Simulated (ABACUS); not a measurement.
# Pt: geometry relaxation (part 3 of 3)

The same run, continued: Pt (P6₃/mmc, 2 atoms in the cell); Kohn-Sham DFT of a periodic cell, PBE, PseudoDojo NC SR 0.4.1 PBE standard, no spin polarisation (ABACUS 3.10.1); cutoff 1142.88 eV, 8×8×4 k-mesh, fermi-dirac of 0.05 eV. The structure derives from a Materials Project entry. It belongs to a series of runs on one base structure; here: pressure_kbar = 0.

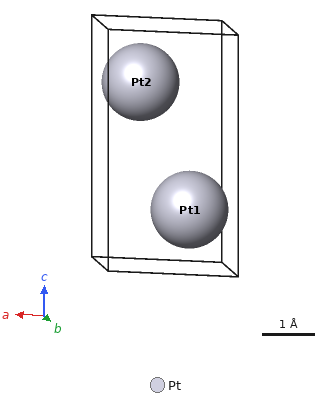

Figure 1. The geometry at step 2 of the log (spheres-only view of the cell of the calculation, seen at an oblique angle; atoms are numbered from 1 in the order of the input).

### What the program printed, continued
```
 STATE ENERGY(eV) AND OCCUPATIONS    NSPIN == 1
[... levels at 8 further k points ...]

------------------------------------------------------------------------------------------
 TOTAL-FORCE (eV/Angstrom)
------------------------------------------------------------------------------------------
                       Pt1         0.0000000000         0.0000000000         0.0000000000
                       Pt2         0.0000000000         0.0000000000         0.0000000000
------------------------------------------------------------------------------------------

----------------------------------------------------------------
 TOTAL-STRESS (KBAR)
----------------------------------------------------------------
       -20.5228742017        -0.0000000000         0.0000000000
         0.0000000000       -20.5228742012         0.0000000000
        -0.0000000000         0.0000000000        -3.1454622954
----------------------------------------------------------------
 TOTAL-PRESSURE: -14.730404 KBAR

 Largest gradient in force is 0.000000 eV/A.
 Threshold is 0.005000 eV/A.

 Largest gradient in stress is 20.522874 kbar.
 Threshold is 1.000000 kbar.

 Relaxation is not converged yet!
DIRECT COORDINATES
    atom                   x                   y                   z     mag                  vx                  vy                  vz
taud_Pt1            0.3333333333        0.6666666667        0.2500000000  0.0000        0.0000000000        0.0000000000        0.0000000000
taud_Pt2            0.6666666667        0.3333333333        0.7500000000  0.0000        0.0000000000        0.0000000000        0.0000000000

                          Volume (Bohr^3) = 212.153201
                             Volume (A^3) = 31.437823

 Lattice vectors: (Cartesian coordinate: in unit of a_0)
            +2.774293           -0.000000           -0.000000
            -1.387146           +2.402608           +0.000000
            +0.000000           +0.000000           +4.716478
 Reciprocal vectors: (Cartesian coordinate: in unit of 2 pi/a_0)
            +0.360452           +0.208107           -0.000000
            +0.000000           +0.416214           -0.000000
            +0.000000           +0.000000           +0.212023

 -------------------------------------------
 STEP OF RELAXATION : 5
 -------------------------------------------

[... set-up of the moved cell ...]

 PW ALGORITHM --------------- ION=   5  ELEC=   1--------------------------------
 Notice: Threshold on eigenvalues was too large.
 hsover_error=0.360000 > DRHO=0.000335
 Origin diag ethr = 0.010000
 New diag ethr = 0.000001

 Density error is 0.000239596907
                          Error Threshold = 0.000000929664
----------------------------------------------------------
     Energy           Rydberg                 eV
----------------------------------------------------------
 E_KohnSham     -522.3600137763      -7107.0725947166
 E_Harris       -522.2985974556      -7106.2369828039
 E_Fermi        1.6351708120         22.2476402465
----------------------------------------------------------

[... 3 further cycles ...]
 PW ALGORITHM --------------- ION=   5  ELEC=   5--------------------------------

 Density error is 0.000000002829
                          Error Threshold = 0.000000000297
----------------------------------------------------------
     Energy           Rydberg                 eV
----------------------------------------------------------
 E_KohnSham     -522.3600641561      -7107.0732801679
 E_KS(sigma->0) -522.3587956709      -7107.0560215415
 E_Harris       -522.3598333121      -7107.0701393752
 E_band         -21.2972669970       -289.7641829868
 E_one_elec     -110.8792450237      -1508.5895222604
 E_Hartree      78.8711888230        1073.0975760263
 E_xc           -95.0781144242       -1293.6041112657
 E_Ewald        -395.2713565607      -5377.9427054152
 E_entropy(-TS) -0.0025369704        -0.0345172528
 E_descf        0.0000000000         0.0000000000
 E_exx          0.0000000000         0.0000000000
 E_Fermi        1.6359447263         22.2581698913
----------------------------------------------------------

 charge density convergence is achieved
 final etot is -7107.07328016791 eV
 EFERMI = 22.25816989129 eV

 STATE ENERGY(eV) AND OCCUPATIONS    NSPIN == 1
 1/8 kpoint (Cartesian) = 0.00000 0.00000 0.00000 (2829 pws)
       1     -76.172995       0.007812
       2     -76.151270       0.007812
       3     -30.424400       0.007812
       4     -30.179121       0.007812
       5     -30.179121       0.007812
       6     -30.132864       0.007812
       7     -30.132864       0.007812
       8     -30.067452       0.007812
       9      12.527149       0.007812
      10      15.264232       0.007812
      11      18.461667       0.007812
      12      18.867310       0.007812
      13      18.867310       0.007812
      14      19.268912       0.007812
      15      19.268912       0.007812
      16      20.326803       0.007812
      17      20.326803       0.007812
      18      21.670002       0.007812
      19      22.043601       0.007707
      20      22.043601       0.007707
      21      27.246396       0.000000
      22      37.275513       0.000000

 2/8 kpoint (Cartesian) = -0.04506 0.02601 0.00000 (2793 pws)
       1     -76.169072       0.046875
       2     -76.148816       0.046875
       3     -30.405799       0.046875
       4     -30.231439       0.046875
       5     -30.194742       0.046875
       6     -30.186363       0.046875
       7     -30.143274       0.046875
       8     -30.073089       0.046875
       9      13.074302       0.046875
      10      15.740203       0.046875
      11      18.252010       0.046875
      12      18.924279       0.046875
      13      19.147427       0.046875
      14      19.287163       0.046875
      15      19.507550       0.046875
      16      19.664910       0.046875
      17      20.071025       0.046875
      18      20.276433       0.046875
      19      22.145446       0.042424
      20      24.412609       0.000000
      21      27.191456       0.000000
      22      37.742613       0.000000

 3/8 kpoint (Cartesian) = -0.09011 0.05203 0.00000 (2771 pws)
       1     -76.159327       0.046875
       2     -76.143154       0.046875
       3     -30.357579       0.046875
       4     -30.356425       0.046875
       5     -30.313128       0.046875
       6     -30.231420       0.046875
       7     -30.169224       0.046875
       8     -30.091110       0.046875
       9      14.464921       0.046875
      10      16.446822       0.046875
      11      17.932337       0.046875
      12      18.141721       0.046875
      13      18.549841       0.046875
      14      19.570491       0.046875
      15      19.665493       0.046875
      16      20.063555       0.046875
      17      20.429965       0.046875
      18      20.729037       0.046875
      19      22.280728       0.018238
      20      27.147993       0.000000
      21      27.203933       0.000000
      22      34.330241       0.000000

 4/8 kpoint (Cartesian) = -0.13517 0.07804 0.00000 (2763 pws)
       1     -76.148843       0.046875
       2     -76.138215       0.046875
       3     -30.483435       0.046875
       4     -30.436634       0.046875
       5     -30.294905       0.046875
       6     -30.267113       0.046875
       7     -30.195860       0.046875
       8     -30.121199       0.046875
       9      15.659394       0.046875
      10      16.158992       0.046875
      11      16.914270       0.046875
      12      18.675752       0.046875
      13      19.158548       0.046875
      14      19.168240       0.046875
      15      19.274881       0.046875
      16      21.832259       0.046866
      17      22.004214       0.046585
      18      22.035885       0.046332
      19      22.336438       0.008104
      20      27.777698       0.000000
      21      29.627166       0.000000
      22      29.861835       0.000000

 5/8 kpoint (Cartesian) = 0.18023 0.31216 0.00000 (2778 pws)
       1     -76.143918       0.023438
       2     -76.136747       0.023438
       3     -30.535439       0.023438
       4     -30.486927       0.023438
       5     -30.281680       0.023438
       6     -30.259709       0.023438
       7     -30.207021       0.023438
       8     -30.143351       0.023438
       9      15.892466       0.023438
      10      15.948980       0.023438
      11      16.566288       0.023438
      12      18.978180       0.023438
      13      19.004336       0.023438
      14      19.392477       0.023438
      15      19.584484       0.023438
      16      22.345715       0.003467
      17      22.501593       0.000179
      18      22.731366       0.000002
      19      24.522136       0.000000
      20      25.970273       0.000000
      21      29.639936       0.000000
      22      31.269259       0.000000

 6/8 kpoint (Cartesian) = -0.04506 0.07804 0.00000 (2793 pws)
       1     -76.162232       0.046875
       2     -76.144763       0.046875
       3     -30.371723       0.046875
       4     -30.308179       0.046875
       5     -30.284924       0.046875
       6     -30.214931       0.046875
       7     -30.171464       0.046875
       8     -30.085008       0.046875
       9      14.073611       0.046875
      10      16.497764       0.046875
      11      17.822288       0.046875
      12      18.395248       0.046875
      13      18.710043       0.046875
      14      19.337129       0.046875
      15      19.393139       0.046875
      16      20.153812       0.046875
      17      20.182023       0.046875
      18      20.584148       0.046875
      19      22.160951       0.041008
      20      26.492574       0.000000
      21      27.149536       0.000000
      22      36.639027       0.000000

[... levels at 2 further k points ...]

------------------------------------------------------------------------------------------
 TOTAL-FORCE (eV/Angstrom)
------------------------------------------------------------------------------------------
                       Pt1         0.0000000000         0.0000000000         0.0000000000
                       Pt2         0.0000000000         0.0000000000         0.0000000000
------------------------------------------------------------------------------------------

----------------------------------------------------------------
 TOTAL-STRESS (KBAR)
----------------------------------------------------------------
         0.0176177084        -0.0000000000         0.0000000000
         0.0000000000         0.0176177084         0.0000000000
         0.0000000000         0.0000000000         0.0323870575
----------------------------------------------------------------
 TOTAL-PRESSURE: 0.022541 KBAR

 Largest gradient in force is 0.000000 eV/A.
 Threshold is 0.005000 eV/A.

 Largest gradient in stress is 0.032387 kbar.
 Threshold is 1.000000 kbar.

 Relaxation is converged!

 --------------------------------------------
 !FINAL_ETOT_IS -7107.0732801679114345 eV
 --------------------------------------------
```

### Trajectory as extended XYZ (Å, eV, eV/Å), 5 frames, from step=0 to step=4
```
2
Lattice="2.7607 0.0000 0.0000 -1.3803 2.3908 0.0000 0.0000 0.0000 4.7921" Properties=species:S:1:pos:R:3:forces:R:3 step=0 energy=-7107.06765 pressure_GPa=-0.98
Pt    0.0000    1.5939    1.1980    0.0000   0.0000   0.0000
Pt    1.3803    0.7969    3.5941    0.0000   0.0000   0.0000
2
Lattice="2.7638 0.0000 0.0000 -1.3819 2.3935 0.0000 0.0000 0.0000 4.7116" Properties=species:S:1:pos:R:3:forces:R:3 step=1 energy=-7107.07130 pressure_GPa=2.21
Pt    0.0000    1.5957    1.1779    0.0000   0.0000   0.0000
Pt    1.3819    0.7978    3.5337    0.0000   0.0000   0.0000
2
Lattice="2.7629 0.0000 0.0000 -1.3815 2.3928 0.0000 0.0000 0.0000 4.7333" Properties=species:S:1:pos:R:3:forces:R:3 step=2 energy=-7107.07192 pressure_GPa=1.29
Pt    0.0000    1.5952    1.1833    0.0000   0.0000   0.0000
Pt    1.3815    0.7976    3.5499    0.0000   0.0000   0.0000
2
Lattice="2.7878 0.0000 -0.0000 -1.3939 2.4143 0.0000 0.0000 0.0000 4.6965" Properties=species:S:1:pos:R:3:forces:R:3 step=3 energy=-7107.07142 pressure_GPa=-1.47
Pt    0.0000    1.6095    1.1741    0.0000   0.0000   0.0000
Pt    1.3939    0.8048    3.5224    0.0000   0.0000   0.0000
2
Lattice="2.7743 -0.0000 -0.0000 -1.3871 2.4026 0.0000 0.0000 0.0000 4.7165" Properties=species:S:1:pos:R:3:forces:R:3 step=4 energy=-7107.07328 pressure_GPa=0.00
Pt    0.0000    1.6017    1.1791    0.0000   0.0000   0.0000
Pt    1.3871    0.8009    3.5374    0.0000   0.0000   0.0000
```

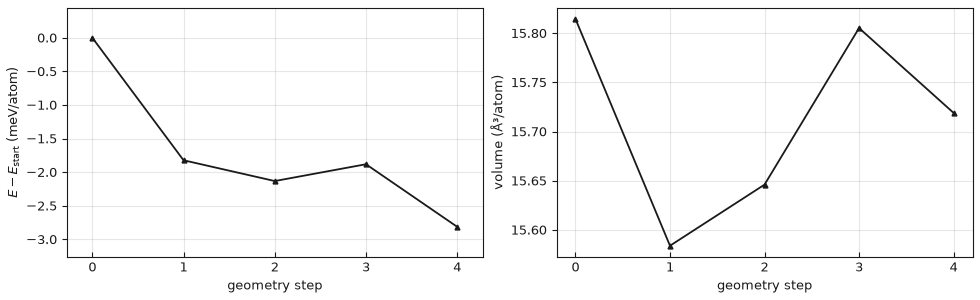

Figure 2. Progress of the relaxation, step by step (steps are counted from 0).

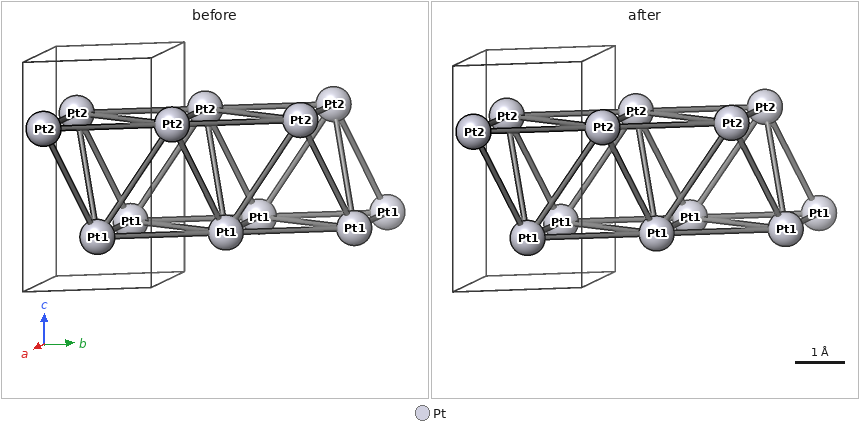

Figure 3. Before (left) and after (right) the relaxation, at one scale (ball-and-stick view of the cell of the calculation, repeated 2 × 3 × 1, seen slightly off an axis). After 4 geometry steps the energy has fallen by 2.8 meV per atom. All forces vanish by symmetry, so only the cell relaxes. The pressure goes from −0.98 to 0.00 GPa. No atom moves by more than 0.005 Å relative to the cell. The drawn cell changes as follows: a = b 2.761 → 2.774 Å (+0.5 %), c 4.792 → 4.716 Å (−1.6 %); the volume changes by −0.6 %. Among the contacts that change: Pt1–Pt2 2.878 → 2.851 Å, Pt1–Pt1 2.761 → 2.774 Å. The space group stays P6_3/mmc (No. 194). (Atoms are counted from 1 in the order of the input.)

The run was set up as follows.

### Input file
```python
"""ABACUS run from a structure file: ASE reads it, the script writes STRU, KPT and INPUT."""
import re
import subprocess
import spglib
from ase import Atoms
from ase.io import read
from ase.units import Bohr

atoms = read("Pt.cif")
cell, frac, numbers = spglib.standardize_cell((atoms.cell[:], atoms.get_scaled_positions(), atoms.numbers), to_primitive=True, symprec=1e-4)
atoms = Atoms(numbers=numbers, cell=cell, scaled_positions=frac, pbc=True)  # the primitive cell
atoms = atoms[(-atoms.numbers).argsort(kind="stable")]  # ABACUS lists atoms element by element
pseudo = {'Pt': 'Pt.upf'}
orbital = {}
magmoms = None
kmesh = [8, 8, 4]
params = {
    'suffix': 'Pt',
    'calculation': 'cell-relax',
    'basis_type': 'pw',
    'pseudo_dir': './',
    'symmetry': 1,
    'dft_functional': 'pbe',
    'ecutwfc': 84,
    'pseudo_rcut': 7,
    'nspin': 1,
    'nbands': 22,
    'ks_solver': 'dav',
    'smearing_method': 'fd',
    'smearing_sigma': 0.00367493,
    'scf_thr': 1e-08,
    'scf_nmax': 100,
    'mixing_type': 'broyden',
    'mixing_beta': 0.7,
    'cal_force': 1,
    'cal_stress': 1,
    'relax_nmax': 60,
    'force_thr_ev': 0.005,
    'relax_method': 'cg',
    'out_stru': 1,
    'stress_thr': 1,
    'kpar': 4,
}

symbols = atoms.get_chemical_symbols()
elements = list(dict.fromkeys(symbols))
lines = ["ATOMIC_SPECIES"] + [f"{e} {atoms.get_masses()[symbols.index(e)]:.4f} {pseudo[e]}" for e in elements]
if orbital:
    lines += ["", "NUMERICAL_ORBITAL"] + [orbital[e] for e in elements]
lines += ["", "LATTICE_CONSTANT", f"{1 / Bohr:.10f}", "", "LATTICE_VECTORS"]
lines += [" ".join(f"{x:.10f}" for x in v) for v in atoms.cell]
lines += ["", "ATOMIC_POSITIONS", "Direct"]
for e in elements:
    lines += ["", e, "0.0", str(symbols.count(e))]
    for i, p in enumerate(atoms.get_scaled_positions(wrap=False)):
        if symbols[i] == e:
            mag = "" if magmoms is None else " mag " + " ".join(str(x) for x in (magmoms[i] if isinstance(magmoms[i], list) else [magmoms[i]]))
            lines.append(" ".join(f"{x:.10f}" for x in p) + " 1 1 1" + mag)
open("STRU", "w").write("\n".join(lines) + "\n")
open("KPT", "w").write("K_POINTS\n0\nGamma\n%d %d %d 0 0 0\n" % tuple(kmesh))
open("INPUT", "w").write("INPUT_PARAMETERS\n" + "".join(f"{k:<20s}{v}\n" for k, v in params.items()))

done = subprocess.run(['mpirun', '-np', '4', 'abacus'])
if done.returncode:
    raise SystemExit(done.returncode)
log = open("OUT.Pt/running_cell-relax.log").read()
print("final energy (eV):", re.findall(r"FINAL_ETOT_IS (\S+)", log))
```

### File Pt.cif
```
data_Pt
_cell_length_a 2.76066562
_cell_length_b 2.76066562
_cell_length_c 4.79213400
_cell_angle_alpha 90.00000000
_cell_angle_beta 90.00000000
_cell_angle_gamma 120.00000000
_space_group_name_H-M_alt 'P6_3/mmc'
_space_group_name_Hall '-P 6c 2c'
_space_group_IT_number 194
loop_
_space_group_symop_operation_xyz
'x,y,z'
'-x,-y,-z'
'x-y,x,z+1/2'
'-x+y,-x,-z+1/2'
'-y,x-y,z'
'y,-x+y,-z'
'-x,-y,z+1/2'
'x,y,-z+1/2'
'-x+y,-x,z'
'x-y,x,-z'
'y,-x+y,z+1/2'
'-y,x-y,-z+1/2'
'-y,-x,-z+1/2'
'y,x,z+1/2'
'-x,-x+y,-z'
'x,x-y,z'
'-x+y,y,-z+1/2'
'x-y,-y,z+1/2'
'y,x,-z'
'-y,-x,z'
'x,x-y,-z+1/2'
'-x,-x+y,z+1/2'
'x-y,-y,-z'
'-x+y,y,z'
loop_
_atom_site_label
_atom_site_type_symbol
_atom_site_symmetry_multiplicity
_atom_site_Wyckoff_symbol
_atom_site_fract_x
_atom_site_fract_y
_atom_site_fract_z
_atom_site_occupancy
Pt1 Pt 2 c 0.3333333333 0.6666666667 0.2500000000 1
```

### File INPUT
```
INPUT_PARAMETERS
suffix              Pt
calculation         cell-relax
basis_type          pw
pseudo_dir          ./
symmetry            1
dft_functional      pbe
ecutwfc             84
pseudo_rcut         7
nspin               1
nbands              22
ks_solver           dav
smearing_method     fd
smearing_sigma      0.00367493
scf_thr             1e-08
scf_nmax            100
mixing_type         broyden
mixing_beta         0.7
cal_force           1
cal_stress          1
relax_nmax          60
force_thr_ev        0.005
relax_method        cg
out_stru            1
stress_thr          1
kpar                4
```

### File STRU
```
ATOMIC_SPECIES
Pt 195.0840 Pt.upf

LATTICE_CONSTANT
1.8897261258

LATTICE_VECTORS
2.7606656200 0.0000000000 0.0000000000
-1.3803328100 2.3908065583 0.0000000000
0.0000000000 0.0000000000 4.7921340000

ATOMIC_POSITIONS
Direct

Pt
0.0
2
0.3333333333 0.6666666667 0.2500000000 1 1 1
0.6666666667 0.3333333333 0.7500000000 1 1 1
```

### File KPT
```
K_POINTS
0
Gamma
8 8 4 0 0 0
```

Command:
```bash
OMP_NUM_THREADS=1 python run_abacus.py > log
```

### Results in brief

```json
{"quantity": "outcome", "value": "converged"}
{"quantity": "space group (tolerance 0.01 Å)", "value": "P6₃/mmc (194)"}
{"quantity": "electrons treated", "value": "36"}
{"quantity": "free energy", "value": "−7107.0733 eV"}
{"quantity": "Fermi energy", "value": "22.258 eV"}
{"quantity": "gap on the k-point mesh", "value": "none (metallic)"}
{"quantity": "pressure", "value": "0.00 GPa"}
{"quantity": "final volume", "value": "31.44 Å³"}
{"quantity": "largest force (length of the vector) at the end", "value": "under 0.001 eV/Å"}
{"quantity": "final cell", "value": "a = 2.774 Å, b = 2.774 Å, c = 4.716 Å, α = 90.00°, β = 90.00°, γ = 120.00°"}
{"quantity": "hardware", "value": "4 threads of Intel Xeon (Sapphire Rapids), 128 GiB of memory available, shared host"}
```

### Remarks

Spin–orbit coupling is left out, which matters for Pt.
